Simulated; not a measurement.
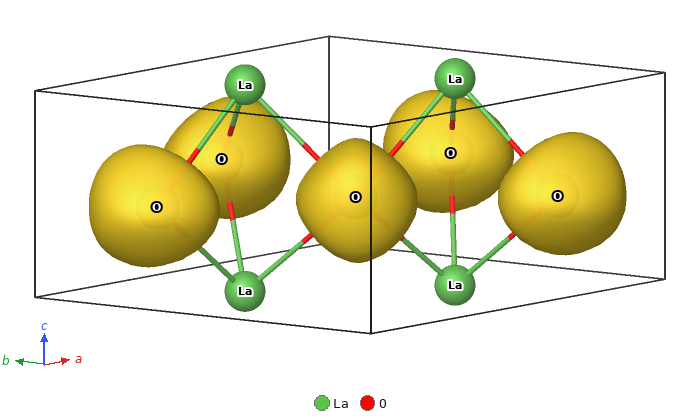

Figure. La2O3. Isosurface of the ELF at 0.65 (yellow), seen at an oblique angle. Core shells and regions of very low density are left out. Sticks mark near contacts.

Space group P-62m (the symbol depends on the tolerance); started from the La2O3 prototype; computed pressure about 22 GPa in this cell.

Level of theory: DFT PBE, spin-orbit coupling, plane waves, PAW.

Core electrons are frozen (PAW), and the valence fields are smoothed inside the atomic spheres.

```cif
data_structure
_symmetry_space_group_name_H-M 'P 1'
_symmetry_Int_Tables_number 1
_cell_length_a 5.4535
_cell_length_b 5.4535
_cell_length_c 3.1782
_cell_angle_alpha 90.000
_cell_angle_beta 90.000
_cell_angle_gamma 120.000
_cell_volume 81.86
loop_
_atom_site_label
_atom_site_type_symbol
_atom_site_fract_x
_atom_site_fract_y
_atom_site_fract_z
_atom_site_occupancy
La1 La 0.33333 0.66667 0.00000 1
La2 La 0.66667 0.33333 0.00060 1
O1 O 0.36245 0.36245 0.50030 1
O2 O 0.63755 0.00000 0.50030 1
O3 O 0.00000 0.63755 0.50030 1
```

What do the ELF domains correspond to?

Answer. The surface consists of three regions wrapped around O (the valence shell of each), counted in one cell of 5 atoms. Any copies at cell faces, edges or corners count once.

Values along some short contacts:
La–O (2.36 Å): the ELF is about 0.30 at the midpoint: a largely ionic contact.

Time and hardware: a run of the PBE single point with spin-orbit coupling behind this (5 atoms in its input) took 38 s on 8 threads of Arm Neoverse V2, with a peak memory of 1.3 GiB. Launch command: `dft run input.yaml --threads 8 --pin off --max-ram 15360MiB --backend cpu --events-out ev --progress --plain --runs-dir out`. The host was shared, so the time is rough. The program was a development build.
